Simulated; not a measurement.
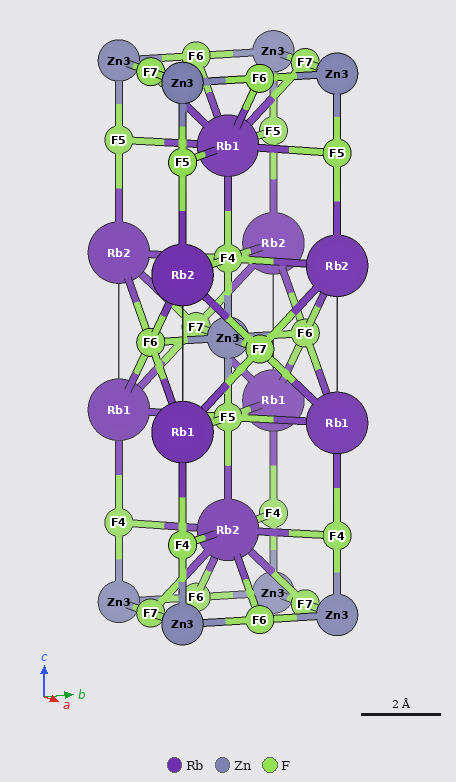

Figure 1. The input geometry (ball-and-stick view of the cell 2 times as large as that of the calculation, set on its symmetry axes, seen slightly off an axis; atoms are numbered from 1 in the order of the input). An atom can appear more than once, as a periodic image.

Run report: Rb₂ZnF₄, geometry relaxation

The run: geometry relaxation of Rb₂ZnF₄ (I4/mmm, 7 atoms in the cell). Method and program: DFT PBE, scalar-relativistic, plane waves, PAW, no spin polarisation.

The structure derives from a Materials Project entry. It belongs to a series of runs on one base structure; here: structure listed in a database for this formula (I4/mmm, No. 139). Figures and captions count atoms from 1; the log counts them from 0 in places.

Log
```
basis.fft_grid_basis auto: the FFT boxes are laid along the combinations [[1, -1, 0], [0, 1, 0], [1, 0, 1]] of the cell's own vectors, 5.987, 7.548 and 4.234 Å long. The dense box has 45×54×30 points. Along the cell's own vectors, as sized, it would have 54×54×54, 2.16 times as many. Of the 16 symmetry operations that the crystal satisfies within crystal.symmetry.tolerance (time reversal apart; of a slab, those that keep its plane) the dense box along the cell's own vectors carries 16, and the one as laid loses 14 of those. basis.fft_grid_basis: typed keeps the cell's own vectors: state it where this run's energies or levels are differenced outside the engine with another run's, or held beside a run that keeps those vectors. Those combinations have planes normal to reciprocal vector 3, as the cell's own vectors have. Each planar average written beside output.write_density, output.write_potential has a row for each plane of the box: 30. The volumetric files lie along those combinations, not along the cell's own vectors: a cube or XSF file states them, and fields.json those of NumPy files.
Engine: dft, aarch64-unknown-linux-gnu
Pseudopotentials: kind: paw
Pseudopotential: Rb, paw, valence charge 9, recommended cutoff 420 eV (normal), Rb.paw
Pseudopotential: Zn, paw, valence charge 12, recommended cutoff 420 eV (normal), Zn.paw
Pseudopotential: F, paw, valence charge 7, recommended cutoff 420 eV (normal), F.paw
Functional definition: PBE
  parameter kappa = 0.804
  parameter beta = 0.06672455060314922
  exchange = pbe_x(kappa = kappa, mu = beta*pi^2/3)
  correlation = pbe_c(beta = beta)
Crystal: 7 atoms, lattice volume = 124.205 Å³
Basis set: ecut = 420 eV, 2415 PW (Γ), FFT grids on a1−a2, a2, a1+a3, exchange–correlation on 90×108×60 points (8 copies of the dense FFT grid, shifted against one another)
Bands: 36, of which v1, the nominal top of the filled ones, is band 29 counted from 1 (28 counted from 0)
Symmetry: 16 space group operations
Space group: I4/mmm (ITA 139), of the structure as read, at distance tolerance 5.0e-5 Å
k-points: 59 of 512
Non-local potential: Rb, projectors of the file, l = 0: 3, l = 1: 2, l = 2: 2
Non-local potential: Zn, projectors of the file, l = 0: 2, l = 1: 2, l = 2: 3, l = 3: 1
Non-local potential: F, projectors of the file, l = 0: 2, l = 1: 2, l = 2: 1
PAW form: soft (Blöchl's): semilocal exchange-correlation on the pseudo side does not see the compensation charge
PAW one-centre angular grid: Rb, 110 points (default); XC on 64 Gauss nodes
PAW one-centre angular grid: Zn, 590 points (default); XC on 64 Gauss nodes
PAW one-centre angular grid: F, 110 points (default); XC on 64 Gauss nodes
Initial density: superposition of atomic densities (neutral atoms: chi_scale 0, normalization atom), corrected by the library's trained network
Initial wavefunctions: pseudopotential atomic-orbital guess
Functional: x = pbe(κ = 0.804, μ = 0.2195149727645171), c = pbe(β = 0.06672455060314922)
SCF iter   1: F=—  HF=-13094.168830 eV  |F-HF|=—  |Δ(HF+E_count)|=         —  Δρ=7.05e-4  dr2=3.27e-4  ethr=1.77e-3  ⟨swp⟩=7.9  Hψ=10630  notcnv=0  defer=1
preconditioner: auto → Resta (q_TF=auto, 2.403 Å⁻¹)  ε∞=3.5  [insulator: Δε(μ)=4.366 eV  Ē_g=16.061 eV  σ=0.020 eV  W_gap=1.00  n_scr=32 (ndim 8)  ℏωp=25.4 eV  f_vac=0.120  D(μ)=0.00/eV (n_scr^D=0)  ε∞_Penn≈3.5]
SCF iter   2: F=—  HF=-13094.169609 eV  |F-HF|=—  |Δ(HF+E_count)|=   7.80e-4  Δρ=4.30e-4  dr2=1.60e-4  ethr=5.63e-7  ⟨swp⟩=3.1  Hψ=5048  notcnv=0  defer=118
SCF iter   3: F=—  HF=-13094.169827 eV  |F-HF|=—  |Δ(HF+E_count)|=   2.18e-4  Δρ=3.30e-4  dr2=8.16e-5  ethr=2.75e-7  ⟨swp⟩=2.0  Hψ=3802  notcnv=0  defer=118
SCF iter   4: F=—  HF=-13094.169894 eV  |F-HF|=—  |Δ(HF+E_count)|=   6.62e-5  Δρ=1.06e-4  dr2=9.44e-6  ethr=1.41e-7  ⟨swp⟩=2.1  Hψ=3223  notcnv=0  defer=118
SCF iter   5: F=—  HF=-13094.169896 eV  |F-HF|=—  |Δ(HF+E_count)|=   2.34e-6  Δρ=3.36e-5  dr2=9.64e-7  ethr=1.63e-8  ⟨swp⟩=2.0  Hψ=3593  notcnv=0  defer=118
SCF iter   6: F=—  HF=-13094.169896 eV  |F-HF|=—  |Δ(HF+E_count)|=   6.99e-8  Δρ=1.32e-5  dr2=1.53e-7  ethr=1.66e-9  ⟨swp⟩=2.1  Hψ=3254  notcnv=0  defer=118
SCF iter   7: F=-13094.169896 eV  HF=-13094.169896 eV  |F-HF|=8.51e-9  |Δ(HF+E_count)|=   7.10e-8  Δρ=3.56e-6  dr2=1.28e-8  ethr=1.72e-10  ⟨swp⟩=13.6  Hψ=16690  notcnv=0
SCF 1 converged in 7 iterations: F = -13094.169896 eV  dr2 = 1.28e-8
  greatest PAW one-centre occupation: 0.994 electrons in one spin orbital (limit 2), on the Zn atom at site 2 (counted from 0), in its partial waves of l = 2
relax step   1: F+E_penalty+E_count = -13094.16989586 eV  Δ(F+E_penalty+E_count) = +0.000e0 eV  max|allowed force component| = 2.846e-4 eV/Å  Δτ_max = 0.0000 Å  P = +0.005 GPa  Ω = 124.205 Å³  (7 SCF iters, dr2 threshold 1.00e-7 eV, accepted)
Initial density: handed on by an earlier stage of this run
Initial wavefunctions: pseudopotential atomic-orbital guess (no wavefunctions were taken with the density)
iter 1 solved again at ethr=1.69e-7 eV; its pass at ethr=3.10e-3 eV (dr2=9.83e-5 eV) is discarded
SCF iter   1: F=—  HF=-13094.169835 eV  |F-HF|=—  |Δ(HF+E_count)|=         —  Δρ=4.98e-6  dr2=1.79e-8  ethr=1.69e-7  ⟨swp⟩=3.8  Hψ=16442  notcnv=0
eigensolver tolerance schedule: the retry pair's looser diagonalisation over-reported the residual by 5496.51 of it (diagonalisation noise at 0.43 of the residual, at the tolerance the schedule requests for it); recorded, not acted on — ethr = c·dr2/N_el stays at c = 1.0e-1
preconditioner: auto → Resta (q_TF=auto, 2.403 Å⁻¹)  ε∞=3.5  [insulator: Δε(μ)=4.383 eV  Ē_g=16.069 eV  σ=0.020 eV  W_gap=1.00  n_scr=32 (ndim 8)  ℏωp=25.4 eV  f_vac=0.119  D(μ)=0.00/eV (n_scr^D=0)  ε∞_Penn≈3.5]
SCF iter   2: F=—  HF=-13094.169896 eV  |F-HF|=—  |Δ(HF+E_count)|=   6.13e-5  Δρ=3.94e-6  dr2=1.22e-8  ethr=3.08e-11  ⟨swp⟩=3.1  Hψ=5520  notcnv=0
SCF iter   3: F=—  HF=-13094.169896 eV  |F-HF|=—  |Δ(HF+E_count)|=   2.61e-9  Δρ=1.75e-6  dr2=3.05e-9  ethr=2.11e-11  ⟨swp⟩=2.0  Hψ=2867  notcnv=0
SCF iter   4: F=—  HF=-13094.169896 eV  |F-HF|=—  |Δ(HF+E_count)|=   4.30e-9  Δρ=7.42e-7  dr2=7.34e-10  ethr=5.25e-12  ⟨swp⟩=2.0  Hψ=3210  notcnv=0
SCF iter   5: F=—  HF=-13094.169896 eV  |F-HF|=—  |Δ(HF+E_count)|=  6.55e-10  Δρ=4.72e-7  dr2=1.33e-10  ethr=1.27e-12  ⟨swp⟩=2.0  Hψ=3807  notcnv=0
SCF iter   6: F=—  HF=-13094.169896 eV  |F-HF|=—  |Δ(HF+E_count)|=  7.28e-12  Δρ=3.74e-7  dr2=8.69e-11  ethr=1.00e-12  ⟨swp⟩=6.0  Hψ=10090  notcnv=0
SCF iter   7: F=-13094.169896 eV  HF=-13094.169896 eV  |F-HF|=3.64e-12  |Δ(HF+E_count)|=  6.18e-11  Δρ=1.56e-7  dr2=1.41e-11  ethr=1.00e-12  ⟨swp⟩=6.0  Hψ=10230  notcnv=0
SCF 2 converged in 7 iterations: F = -13094.169896 eV  dr2 = 1.41e-11
relax step   2: F+E_penalty+E_count = -13094.16989587 eV  Δ(F+E_penalty+E_count) = -4.009e-9 eV  max|allowed force component| = 2.993e-4 eV/Å  Δτ_max = 0.0000 Å  P = +0.005 GPa  Ω = 124.205 Å³  stress off target by 7.53e-3 GPa  SCF on the basis re-selected at this cell (its energy is not comparable with the rows above)  (7 SCF iters)
```

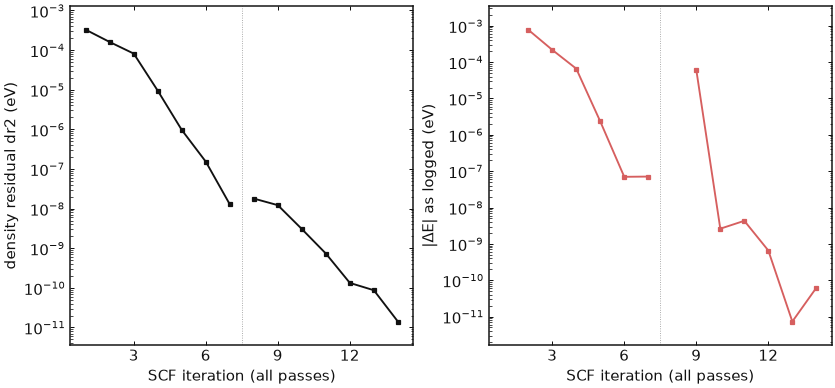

Figure 2. Convergence of the self-consistent field: density residual dr2 and size of the energy change against the SCF iteration. The dotted lines part the SCF passes of the relaxation: geometry steps, rejected trials and re-solves on a re-selected basis. The passes take 7 and 7 iterations.

```
basis re-selected at this cell: Δ(F+E_penalty+E_count) = -4.009e-9 eV, ΔP = -0.000 GPa vs the last step (what re-selecting the basis moved, of the pressure what is left beyond the Pulay correction that the steps carried, after the strain that the cell walked since its last selection, with what the two solves' SCF thresholds leave and, on support functions, any second-order correction that the steps lacked; it is no measure of the basis error at this ecutwfc). This SCF's stress stands 7.53e-3 GPa from its target on what of the cell is left free (relax.cell.stress_tol is 5.00e-2 GPa) and its largest allowed force component is 2.99e-4 eV/Å (relax.f_tol is 1.00e-2 eV/Å): within both
SCF converged after 7 iterations
Free energy (F): -13094.169896 eV
Harris-Foulkes:  -13094.169896 eV  (|F-HF|=3.64e-12)
Internal energy: -13094.169896 eV  (E = F + TS)
E sigma→0 (E₀):  -13094.169896 eV
Fermi energy:    5.095596 eV
--- Per-component energies (eV) ---
  E_band       = -252.632922
  E_kinetic    = 1343.529761
  E_local      = -6140.904492  (includes V_loc(G=0)·N_el)
  E_nonlocal   = 1263.746779
  E_hartree    = 2383.319638
  E_xc         = -718.230137
  E_vxc        = -735.845227  (∫ρ·V_xc dr)
  E_paw        = -7874.448151  (= ΣΔE_a)
  E_vpaw       = -749.806732  (= ΣTr[D̂ρ^β])
  E_aug_tail   = 0.007766  (compensation charges beyond the density's cutoff)
  E_ewald      = -3351.191061
  E_smearing   = -0.000000  (= −TS)
  E_closure    = -0.000000  (closes the sum)
  Σ components = -13094.169896   (vs F -13094.169896, Δ=0.00e0)
--- Forces (eV/Å), atoms counted from 1 ---
  atom   1  Rb     0.00000000    -0.00000000     0.00029591
  atom   2  Rb     0.00000000    -0.00000000    -0.00029591
  atom   3  Zn     0.00000000    -0.00000000     0.00000000
  atom   4  F     -0.00000000    -0.00000000    -0.00029928
  atom   5  F     -0.00000000     0.00000000     0.00029928
  atom   6  F      0.00000000    -0.00000000    -0.00000000
  atom   7  F      0.00000000     0.00000000    -0.00000000
  max |Σ_I F_I| component: 1.76e-18 eV/Å
--- Stress (GPa, compression-positive) ---
        0.007534       0.000000       0.000000
        0.000000       0.007534       0.000000
        0.000000       0.000000       0.000985
  P = ⅓ Tr σ = 0.0054 GPa (0.054 kbar)
--- Band table (eV; the first three rows and the last of 59) ---
  k-point 0: bands = ["-20.7380", "-20.6534", "-17.6898", "-17.3513", "-17.0167", "-16.9946", "-5.0191", "-4.7780", "-4.7780", "-4.7246", "-4.7246", "-4.6536", "-0.9205", "-0.3196", "-0.3196", "-0.2253", "-0.2253", "-0.2229", "0.0147", "0.3244", "1.3276", "1.4707", "1.4707", "1.7007", "1.7022", "1.8644", "1.8644", "1.9324", "1.9324", "7.2868", "10.3313", "10.9167", "11.4474", "11.9468", "12.6361", "13.0341"]
  k-point 1: bands = ["-20.7239", "-20.6497", "-17.6639", "-17.3701", "-17.0214", "-17.0040", "-5.0357", "-4.8325", "-4.7796", "-4.7414", "-4.7028", "-4.6307", "-0.9309", "-0.7325", "-0.5960", "-0.4211", "-0.3641", "-0.2767", "0.4174", "0.6287", "1.3513", "1.3797", "1.5460", "1.6102", "1.6306", "1.9048", "1.9277", "1.9386", "2.1176", "7.7804", "10.5002", "11.0255", "11.8311", "12.2596", "12.8010", "13.1301"]
  k-point 2: bands = ["-20.6916", "-20.6426", "-17.5957", "-17.4150", "-17.0269", "-17.0254", "-5.0617", "-4.9612", "-4.8136", "-4.7841", "-4.7394", "-4.6201", "-1.2525", "-1.1891", "-0.9402", "-0.5548", "-0.4840", "-0.4541", "0.6092", "1.2527", "1.3036", "1.4864", "1.5357", "1.5595", "1.6680", "1.9241", "1.9542", "2.1497", "2.5084", "8.9540", "10.7225", "11.1407", "12.4212", "12.8131", "13.1680", "13.5961"]
  k-point 58: bands = ["-20.7028", "-20.6887", "-17.7017", "-17.3513", "-16.9994", "-16.9982", "-4.9717", "-4.8439", "-4.8439", "-4.7134", "-4.6549", "-4.6549", "-0.9584", "-0.3258", "-0.3258", "-0.2229", "-0.2155", "-0.2155", "0.0148", "0.5517", "1.3307", "1.4432", "1.4432", "1.4651", "1.6578", "1.8805", "1.8805", "1.9305", "1.9305", "8.1380", "9.1602", "10.5362", "11.7291", "12.5567", "13.0098", "13.0098"]
--- Relaxed structure (1 steps of the walk, 1 accepted, 1 SCFs on fresh bases) ---
  F+E_penalty+E_count = -13094.16989587 eV   max|allowed force component| = 2.993e-4 eV/Å   (the final SCF, on the basis selected at the relaxed cell)
  cell:  # Å, volume = 124.2052 Å³
    - [-2.1168495059, 2.1168495059, 6.9294657663]
    - [2.1168495059, -2.1168495059, 6.9294657663]
    - [2.1168495059, 2.1168495059, -6.9294657663]
  atoms:
    - { symbol: Rb, position: [0.3548631288, 0.3548631288, 0.0] }
    - { symbol: Rb, position: [0.6451368712000001, 0.6451368712000001, 0.0] }
    - { symbol: Zn, position: [0.0, 0.0, 0.0] }
    - { symbol: F, position: [0.1466168952, 0.1466168952, 0.0] }
    - { symbol: F, position: [0.8533831048, 0.8533831048, 0.0] }
    - { symbol: F, position: [0.5, 0.0, 0.5] }
    - { symbol: F, position: [0.0, 0.5, 0.5] }
```

Trajectory as extended XYZ (Å, eV, eV/Å), 2 frames, from step=1 to step=2
```
7
Lattice="-2.1168 2.1168 6.9295 2.1168 -2.1168 6.9295 2.1168 2.1168 -6.9295" Properties=species:S:1:pos:R:3:forces:R:3 step=1 energy=-13094.16990 pressure_GPa=0.01
Rb    0.0000    0.0000    4.9180    0.0000   0.0000   0.0003
Rb    0.0000    0.0000    8.9409    0.0000   0.0000  -0.0003
Zn    0.0000    0.0000    0.0000    0.0000   0.0000   0.0000
F     0.0000    0.0000    2.0320    0.0000   0.0000  -0.0003
F     0.0000    0.0000   11.8270    0.0000   0.0000   0.0003
F     0.0000    2.1168    0.0000    0.0000   0.0000   0.0000
F     2.1168    0.0000    0.0000    0.0000   0.0000   0.0000
7
Lattice="-2.1168 2.1168 6.9295 2.1168 -2.1168 6.9295 2.1168 2.1168 -6.9295" Properties=species:S:1:pos:R:3:forces:R:3 step=2 energy=-13094.16990 pressure_GPa=0.01
Rb    0.0000    0.0000    4.9180    0.0000   0.0000   0.0003
Rb    0.0000    0.0000    8.9409    0.0000   0.0000  -0.0003
Zn    0.0000    0.0000    0.0000    0.0000   0.0000   0.0000
F     0.0000    0.0000    2.0320    0.0000   0.0000  -0.0003
F     0.0000    0.0000   11.8270    0.0000   0.0000   0.0003
F     0.0000    2.1168    0.0000    0.0000   0.0000   0.0000
F     2.1168    0.0000    0.0000    0.0000   0.0000   0.0000
```

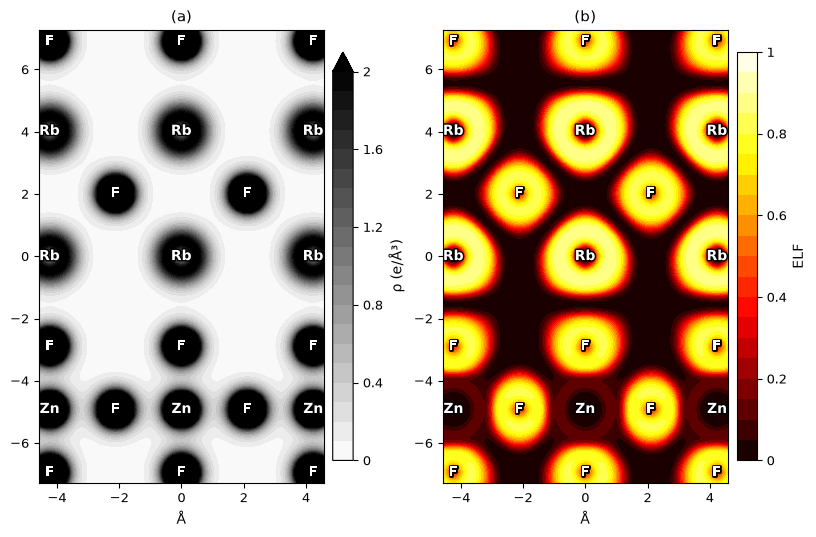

Figure 3. (a) valence pseudo-density; (b) ELF on the (010) plane of the conventional cell. Atoms in the plane: Rb, Zn and F. Zn–F (2.03 Å): the density is about 0.46 e/Å³ at the midpoint; the ELF is about 0.15 at the midpoint. Rb–F (2.89 Å): ρ at the midpoint is about 0.11 e/Å³; the ELF is about 0.05 at the midpoint, which marks a largely ionic contact. Zn–F (2.12 Å): ρ is about 0.37 e/Å³ halfway; the ELF peaks at about 0.80 in the valence shell of F, 0.6 Å from its nucleus, and drops to about 0.10 between the two atoms. Away from the nuclei the density in this plane falls to 0.004 e/Å³ at its lowest. The strong features right at Rb lie inside the PAW spheres (semicore, d or f shells) and say nothing about bonding. The fields are those of the smooth PAW valence density.

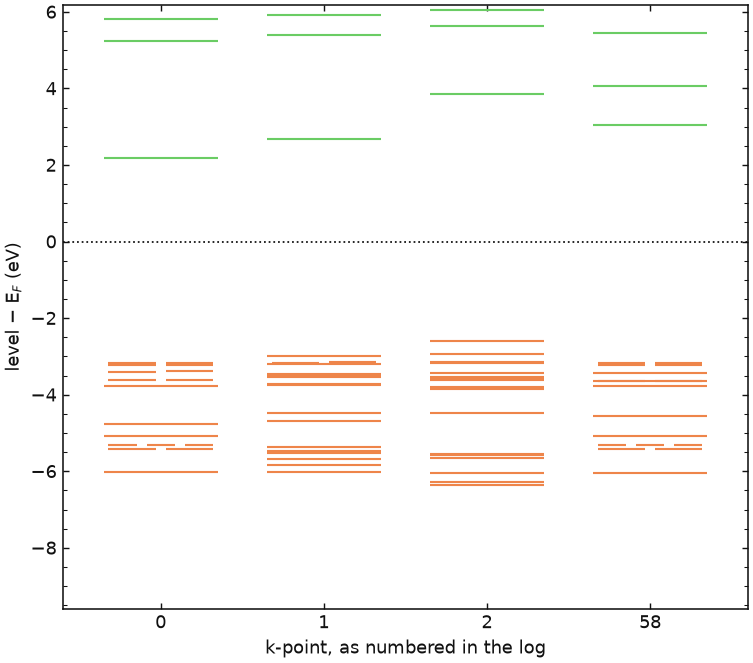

Figure 4. Kohn–Sham levels near the Fermi level (dotted) at the few k-points that the log prints; levels within 0.02 eV of each other stand side by side. Among these points the highest filled and lowest empty levels are 4.78 eV apart; the gap on the full mesh, 4.38 eV, has an edge at a point that isn't printed.

This output came from the following input.

The input
```yaml
crystal:
  lattice:
    - [-2.1168495059, 2.1168495059, 6.9294657663]
    - [2.1168495059, -2.1168495059, 6.9294657663]
    - [2.1168495059, 2.1168495059, -6.9294657663]
  atoms:
    - { symbol: Rb, position: [0.3548631288, 0.3548631288, 0.0] }
    - { symbol: Rb, position: [0.6451368712, 0.6451368712, 0.0] }
    - { symbol: Zn, position: [0.0, 0.0, 0.0] }
    - { symbol: F, position: [0.1466168952, 0.1466168952, 0.0] }
    - { symbol: F, position: [0.8533831048, 0.8533831048, 0.0] }
    - { symbol: F, position: [0.5, 0.0, 0.5] }
    - { symbol: F, position: [0.0, 0.5, 0.5] }
basis:
  ecutwfc: 420
kpoints:
  mp_grid: { grid: [8, 8, 8] }
hamiltonian:
  xc: pbe
scf:
  occupations: { method: gaussian, width: 0.02 }
output:
  forces: true
  stress: true
  eigenvalues: true
  write_density: true
  write_potential: true
  elf: true
  volumetric_format: npy
relax:
  adjacent_minimum: "off"
  f_tol: 0.01
  max_steps: 80
  cell: { stress_tol: 0.05 }
```

Launched with:
```bash
dft run input.yaml --threads 1 --pin off --max-ram 2560MiB --backend cpu --events-out ev --progress --plain --runs-dir out
```

Results in brief

| quantity | value |
| --- | --- |
| outcome | converged |
| space group (tolerance 0.01 Å) | I4/mmm (139) |
| electrons treated | 58 |
| free energy | −13094.1699 eV |
| Fermi energy | 5.096 eV |
| gap on the k-point mesh | 4.38 eV |
| pressure | 0.01 GPa |
| final volume | 124.21 Å³ |
| largest force (length of the vector) at the end | under 0.001 eV/Å |
| final cell | a = 7.548 Å, b = 7.548 Å, c = 7.548 Å, α = 147.43°, β = 147.43°, γ = 46.73° |
| hardware | 1 thread of Arm Neoverse V1, 24 GiB of memory available, shared host |
| wall time | 39 s |
| peak memory | 0.52 GiB |
